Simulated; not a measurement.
Geometry relaxation of Rh (part 2 of 2)

Continued. System: Rh (P6₃/mmc, 4 atoms in the cell). Method: DFT PBE, scalar-relativistic, plane waves, PAW, no spin polarisation; cutoff 420 eV, 18×18×6 k-mesh, Gaussian smearing of 0.1 eV. The structure derives from a Materials Project entry.

Geometry of the input (Å; fractional positions):
```
2.6917  0.0000  0.0000
-1.3459  2.3311  0.0000
0.0000  0.0000  8.7981
Rh 0.0000  0.0000  0.0000
Rh 0.3333  0.6667  0.2500
Rh 0.0000  0.0000  0.5000
Rh 0.6667  0.3333  0.7500
```

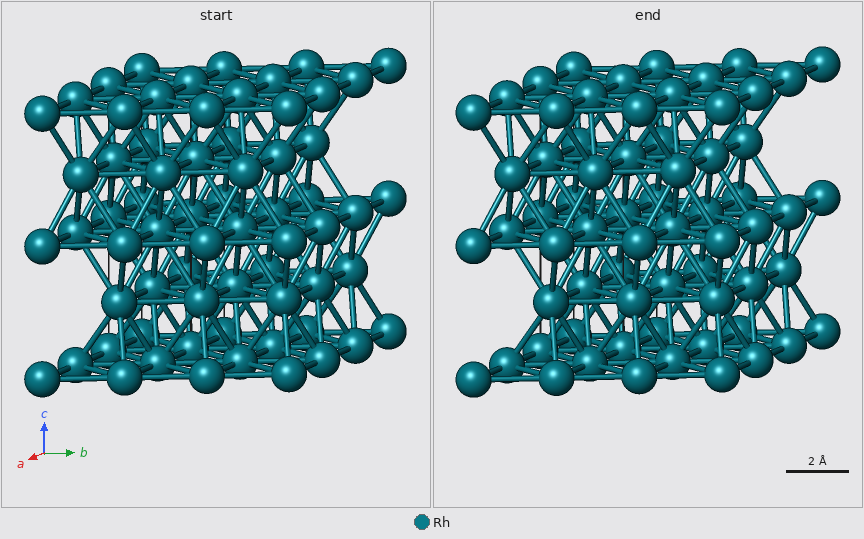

Figure 1. Before (left) and after (right) the relaxation, at one scale (ball-and-stick view of the cell of the calculation, repeated 3 × 3 × 1, seen slightly off an axis). Over 3 geometry steps the energy falls by 4.1 meV per atom. All forces vanish by symmetry, so only the cell relaxes. The pressure goes from 5.18 to 0.00 GPa. The atoms keep their places relative to the cell (all moves are under 0.005 Å). Cell: a = b 2.692 → 2.711 Å (+0.7 %), c 8.798 → 8.843 Å (+0.5 %). Volume +1.9 %. Among the contacts that change: Rh1–Rh1 2.692 → 2.711 Å. The space group stays P6_3/mmc (No. 194). A last SCF at the same geometry on a re-selected plane-wave basis shifts the energy by −0.2 meV per atom. (Atoms are counted from 1 in the order of the input.)

```
basis re-selected at this cell: Δ(F+E_penalty+E_count) = -7.323e-4 eV, ΔP = -0.005 GPa vs the last step (what re-selecting the basis moved, of the pressure what is left beyond the Pulay correction that the steps carried, after the strain that the cell walked since its last selection, with what the two solves' SCF thresholds leave and, on support functions, any second-order correction that the steps lacked; it is no measure of the basis error at this ecutwfc). The dense FFT grid was sized anew with the basis: this SCF ran on 20×20×60 points, the steps before it on 18×18×60, so part of this shift can come from that change (see relax.cell in the input reference). This SCF's stress stands 4.54e-3 GPa from its target on what of the cell is left free (relax.cell.stress_tol is 5.00e-2 GPa) and its largest allowed force component is 9.95e-17 eV/Å (relax.f_tol is 5.00e-3 eV/Å): within both
SCF converged after 9 iterations
Free energy (F): -25611.494700 eV
Harris-Foulkes:  -25611.494700 eV  (|F-HF|=7.28e-12)
Internal energy: -25611.464666 eV  (E = F + TS)
E sigma→0 (E₀):  -25611.479683 eV
Entropy (-TS):   -0.030034 eV (-7.509 meV/atom)
Fermi energy:    21.767354 eV
--- Per-component energies (eV) ---
  E_band       = -379.024763
  E_kinetic    = 2291.226586
  E_local      = -6367.141442  (includes V_loc(G=0)·N_el)
  E_nonlocal   = 1418.294817
  E_hartree    = 2238.068997
  E_xc         = -886.968252
  E_vxc        = -1113.423176  (∫ρ·V_xc dr)
  E_paw        = -14347.477700  (= ΣΔE_a)
  E_vpaw       = -1084.123001  (= ΣTr[D̂ρ^β])
  E_aug_tail   = 0.003459  (compensation charges beyond the density's cutoff)
  E_ewald      = -9957.471130
  E_smearing   = -0.030034  (= −TS)
  E_closure    = -0.000000  (closes the sum)
  Σ components = -25611.494700   (vs F -25611.494700, Δ=0.00e0)
--- Forces (eV/Å), atoms counted from 1 ---
  atom   1  Rh     0.00000000     0.00000000     0.00000000
  atom   2  Rh    -0.00000000    -0.00000000    -0.00000000
  atom   3  Rh     0.00000000    -0.00000000    -0.00000000
  atom   4  Rh     0.00000000     0.00000000     0.00000000
  max |Σ_I F_I| component: 2.31e-18 eV/Å
--- Stress (GPa, compression-positive) ---
        0.004538       0.000000       0.000000
        0.000000       0.004538       0.000000
        0.000000       0.000000      -0.004283
  P = ⅓ Tr σ = 0.0016 GPa (0.016 kbar)
--- Band table (eV; the first three rows and the last of 148) ---
  k-point 0: bands = ["-57.0656", "-57.0230", "-57.0041", "-56.9611", "-25.2419", "-24.9124", "-24.9027", "-24.6585", "-24.6585", "-24.6216", "-24.6216", "-24.5980", "-24.5980", "-24.5623", "-24.5607", "-24.5607", "13.9420", "15.7112", "15.7295", "15.8049", "18.6426", "18.6795", "18.6994", "18.6994", "18.7440", "18.7440", "18.7695", "19.1115", "19.1115", "19.2204", "19.2204", "20.3616", "20.3616", "20.9310", "20.9310", "21.4202", "21.4202", "22.1671", "22.1671", "22.5015", "30.1298"]
  k-point 1: bands = ["-57.0639", "-57.0299", "-56.9972", "-56.9628", "-25.2307", "-24.9952", "-24.8192", "-24.6569", "-24.6569", "-24.6268", "-24.6268", "-24.5928", "-24.5928", "-24.5743", "-24.5623", "-24.5623", "14.0110", "15.3665", "15.8216", "15.9156", "18.4710", "18.7186", "18.7186", "18.7410", "18.7664", "18.7664", "19.0789", "19.0789", "19.1230", "19.1836", "19.1836", "20.4062", "20.4062", "20.8908", "20.8908", "21.4849", "21.4849", "22.1244", "22.1244", "22.2292", "30.4810"]
  k-point 2: bands = ["-57.0589", "-57.0409", "-56.9861", "-56.9679", "-25.1977", "-25.0761", "-24.7363", "-24.6524", "-24.6524", "-24.6362", "-24.6362", "-24.6092", "-24.5833", "-24.5833", "-24.5669", "-24.5669", "14.2135", "14.9386", "15.8670", "15.9604", "18.4713", "18.6631", "18.7718", "18.7718", "18.8228", "18.8228", "19.0076", "19.0076", "19.0926", "19.0926", "19.8328", "20.5190", "20.5190", "20.7910", "20.7910", "21.5453", "21.6419", "21.6419", "22.0046", "22.0046", "31.4010"]
  k-point 147: bands = ["-56.9468", "-56.9468", "-56.9279", "-56.9279", "-25.0813", "-25.0813", "-25.0608", "-25.0608", "-24.9585", "-24.9585", "-24.9502", "-24.9502", "-24.7423", "-24.7423", "-24.7361", "-24.7361", "16.7447", "16.7447", "17.3051", "17.3051", "17.6329", "17.6329", "17.8239", "17.8239", "18.6894", "18.6894", "18.6991", "18.6991", "20.0470", "20.0470", "20.7221", "20.7221", "21.8807", "21.8807", "22.1213", "22.1213", "28.5053", "28.5053", "28.6797", "28.6797", "29.3699"]
--- Relaxed structure (4 steps of the walk, 4 accepted, 1 SCFs on fresh bases) ---
  F+E_penalty+E_count = -25611.49469972 eV   max|allowed force component| = 9.946e-17 eV/Å   (the final SCF, on the basis selected at the relaxed cell)
  cell:  # Å, volume = 56.2787 Å³
    - [2.7109111336001672, 1.633780341332644e-33, 3.267560682665288e-33]
    - [-1.3554555668000836, 2.3477179090998153, 5.257536796858971e-19]
    - [9.493463925873703e-33, 1.9842905058654034e-18, 8.842661059084246]
  atoms:
    - { symbol: Rh, position: [6.50678296175909e-35, 6.874096709770662e-35, 6.413193803385751e-38] }
    - { symbol: Rh, position: [0.33333333333333337, 0.6666666666666667, 0.25] }
    - { symbol: Rh, position: [4.81482486096809e-35, 0.0, 0.5] }
    - { symbol: Rh, position: [0.6666666666666665, 0.33333333333333337, 0.75] }
```

**Trajectory as extended XYZ (Å, eV, eV/Å), 5 frames, from step=1 to step=5**
```
4
Lattice="2.6917 0.0000 0.0000 -1.3459 2.3311 0.0000 0.0000 0.0000 8.7981" Properties=species:S:1:pos:R:3:forces:R:3 step=1 energy=-25611.47753 pressure_GPa=5.18
Rh    0.0000    0.0000    0.0000    0.0000   0.0000   0.0000
Rh    0.0000    1.5541    2.1995    0.0000   0.0000   0.0000
Rh    0.0000    0.0000    4.3990    0.0000   0.0000   0.0000
Rh    1.3459    0.7770    6.5986    0.0000   0.0000   0.0000
4
Lattice="2.7268 0.0000 0.0000 -1.3634 2.3615 0.0000 0.0000 0.0000 8.8899" Properties=species:S:1:pos:R:3:forces:R:3 step=2 energy=-25611.48050 pressure_GPa=-4.17
Rh    0.0000    0.0000    0.0000    0.0000   0.0000   0.0000
Rh    0.0000    1.5743    2.2225    0.0000   0.0000   0.0000
Rh    0.0000    0.0000    4.4450    0.0000   0.0000   0.0000
Rh    1.3634    0.7872    6.6675    0.0000   0.0000   0.0000
4
Lattice="2.7115 0.0000 0.0000 -1.3558 2.3482 0.0000 0.0000 0.0000 8.8451" Properties=species:S:1:pos:R:3:forces:R:3 step=3 energy=-25611.49392 pressure_GPa=-0.18
Rh    0.0000    0.0000    0.0000    0.0000   0.0000   0.0000
Rh    0.0000    1.5655    2.2113    0.0000   0.0000   0.0000
Rh    0.0000    0.0000    4.4226    0.0000   0.0000   0.0000
Rh    1.3558    0.7827    6.6338    0.0000   0.0000   0.0000
4
Lattice="2.7109 0.0000 0.0000 -1.3555 2.3477 0.0000 0.0000 0.0000 8.8427" Properties=species:S:1:pos:R:3:forces:R:3 step=4 energy=-25611.49397 pressure_GPa=0.01
Rh    0.0000    0.0000    0.0000    0.0000   0.0000   0.0000
Rh    0.0000    1.5651    2.2107    0.0000   0.0000   0.0000
Rh    0.0000    0.0000    4.4213    0.0000   0.0000   0.0000
Rh    1.3555    0.7826    6.6320    0.0000   0.0000   0.0000
4
Lattice="2.7109 0.0000 0.0000 -1.3555 2.3477 0.0000 0.0000 0.0000 8.8427" Properties=species:S:1:pos:R:3:forces:R:3 step=5 energy=-25611.49470 pressure_GPa=0.00
Rh    0.0000    0.0000    0.0000    0.0000   0.0000   0.0000
Rh    0.0000    1.5651    2.2107    0.0000   0.0000   0.0000
Rh    0.0000    0.0000    4.4213    0.0000   0.0000   0.0000
Rh    1.3555    0.7826    6.6320    0.0000   0.0000   0.0000
```

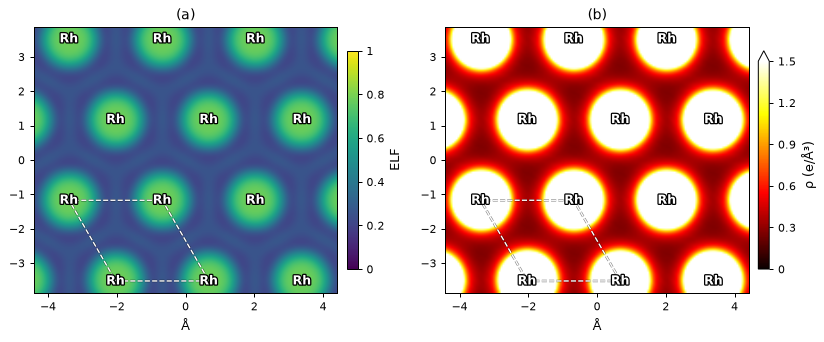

Figure 2. (a) ELF; (b) valence electron density on the (001) plane of the conventional cell. Atoms in the plane: Rh. Rh–Rh (2.71 Å): ρ is about 0.35 e/Å³ halfway; the ELF is about 0.25 at the midpoint; no localised pair between them. Away from the nuclei the density in this plane falls to 0.27 e/Å³ at its lowest. The strong features right at Rh lie inside the PAW spheres (semicore, d or f shells) and say nothing about bonding. The plotted fields are those of the smooth pseudo-waves, so they aren't physical inside the PAW spheres.

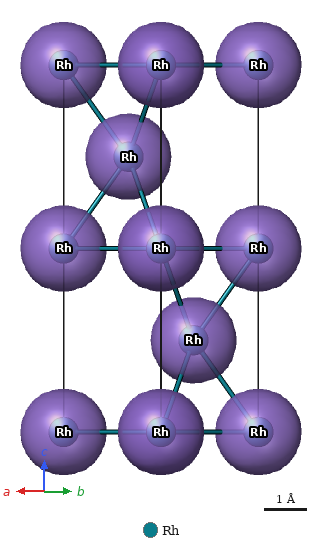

Figure 3. Isosurface of the valence charge density (pseudo) at 0.6 e/Å³ (purple), seen along [110]. Sticks mark near contacts. The outline is the cell set on symmetry axes. At this value the density breaks into separate islands; it holds about 80 % of the electrons treated as valence (semicore included). It is pinched off along the Rh–Rh (2.71 Å) contacts. On the grid the lowest density along these lines, outside the cores, is 0.36 e/Å³ (Rh–Rh, 2.71 Å).

**Summary**

- outcome: converged
- space group (tolerance 0.01 Å): P6₃/mmc (194)
- electrons treated: 68
- free energy: −25611.4947 eV
- Fermi energy: 21.767 eV
- gap on the k-point mesh: none (metallic)
- pressure: 0.00 GPa
- final volume: 56.28 Å³
- largest force (length of the vector) at the end: under 0.001 eV/Å
- final cell: a = 2.711 Å, b = 2.711 Å, c = 8.843 Å, α = 90.00°, β = 90.00°, γ = 120.00°
- wall time: 85 s
- peak memory: 0.56 GiB

Hardware used: one thread of Arm Neoverse V2. The host was shared with other jobs. The program was a development build.
